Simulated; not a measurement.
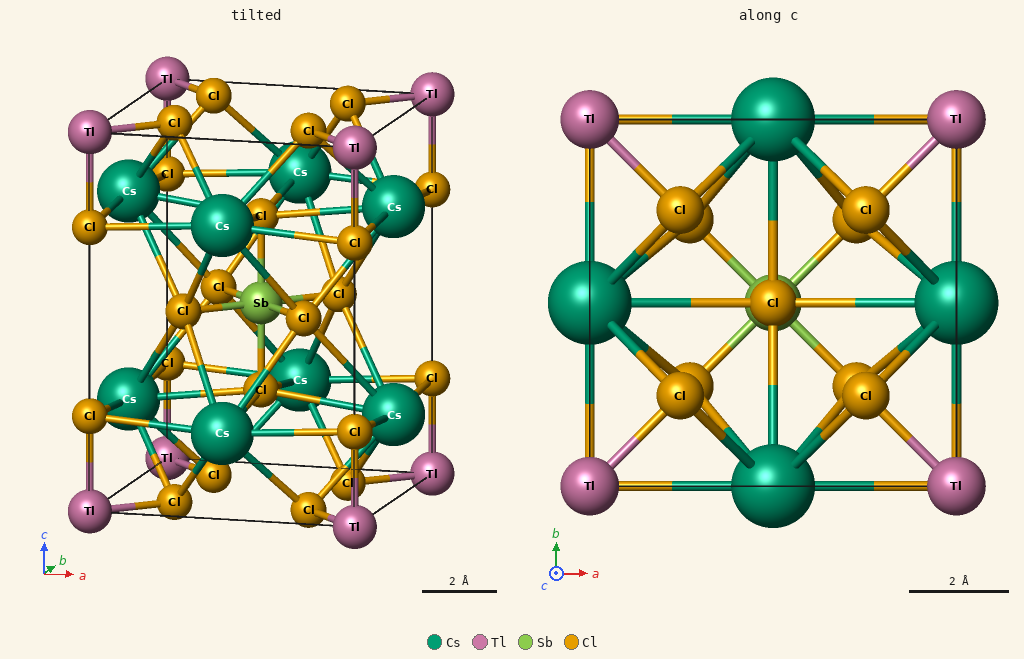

Figure: ball-and-stick view slightly off an axis and along the c axis. The outline marks the conventional unit cell.

Cs4TlSbCl12, space group P4/mmm (No. 123), a = 7.469 Å, b = 7.469 Å, c = 10.477 Å, α = 90.00°, β = 90.00°, γ = 90.00°. The structure comes from a structure listed in the Materials Project. Earlier steps of the study may have refined or changed the cell and positions. A calculation with the program used it as input.

This one geometry was computed with an electronic-structure code (DFT, plane waves, PAW) at five levels of theory: PBE0, PBE with spin-orbit coupling, HSE06, PBE and r2SCAN. It was relaxed beforehand with r2SCAN.

### How does the band gap change with the level of theory?

PBE with spin-orbit coupling: a gap of 0.90 eV, direct; PBE: a gap of 0.91 eV, direct; r2SCAN: a gap of 1.23 eV, direct; HSE06: a gap of 1.95 eV, direct; PBE0: a gap of 2.69 eV, direct.

### Collect the results in a table.

| level | cutoff (eV) | k-mesh of the run's cell | gap (eV) | pressure (GPa) |
| --- | --- | --- | --- | --- |
| PBE0 | 420 | 2×2×2 | 2.69 | 0.0 |
| PBE with spin-orbit coupling | 420 | 4×4×4 | 0.90 | 1.2 |
| HSE06 | 420 | 2×2×2 | 1.95 | 0.1 |
| PBE | 420 | 4×4×4 | 0.91 | 1.3 |
| r2SCAN | 500 | 4×4×4 | 1.23 | 0.0 |

Gaps are taken on the k-mesh, the band path or extra points of each run.

Cost: 5 timed runs behind this (inputs of 18 atoms) needed 5.1 to 76 s of wall time each (median 8.6 s), on one NVIDIA H100 GPU, with 4 threads of AMD EPYC 7R13 (Zen 3). Of these: r2SCAN single point, 5.1 s; PBE band structure, 5.5 s; HSE06 single point, 40 s; PBE0 single point, 76 s. The times give a sense of scale, and aren't a controlled comparison. The hosts were shared, and the program was a development build.
